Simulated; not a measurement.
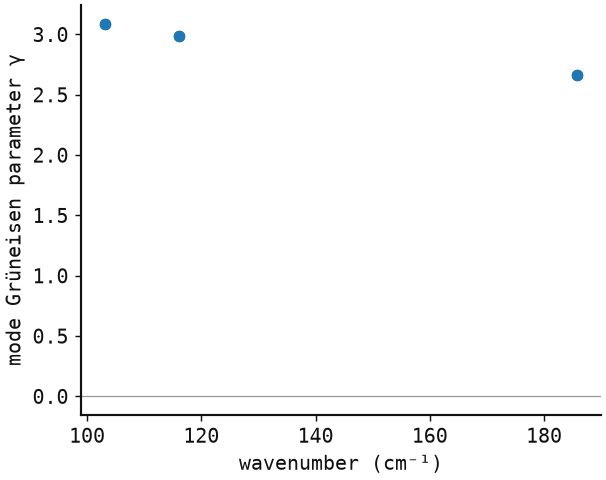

Plotted: mode Grüneisen parameters against frequency.

How it was computed, with an electronic-structure code: mode Grüneisen parameters, minus d ln(frequency) over d ln(volume), from cells at 0.98 and 1.02 times the rest volume with shape and atoms relaxed, modes matched by rank; plane waves with PAW datasets, Γ-centred k mesh. Level: PBEsol, no spin polarisation.

Question: For which of these solids was it computed?
A. InPt₃, Pm-3m (No. 221), 15.9 Å³/atom
B. TaF₃, Pm-3m (No. 221), 17.0 Å³/atom
C. ZrH, P4_2/mmc (No. 131), 12.7 Å³/atom

Answer: A, InPt₃: modes from 103.1 to 185.8 cm⁻¹. The others give: TaF₃, modes from 223.8 to 540.9 cm⁻¹; ZrH, modes from 142.6 to 1346.8 cm⁻¹.

For InPt₃, limits of the calculation: metal sensitive to the k mesh.

For TaF₃, limits of the calculation: metal sensitive to the k mesh.

For ZrH, limits of the calculation: metal sensitive to the k mesh.

Cost: 18 timed runs behind this needed 3.9 s to 4.6 min of wall time each (median 68 s), on one thread of Arm Neoverse V1 or Arm Neoverse V2. The hosts were shared, so the times are rough. The program was a development build.
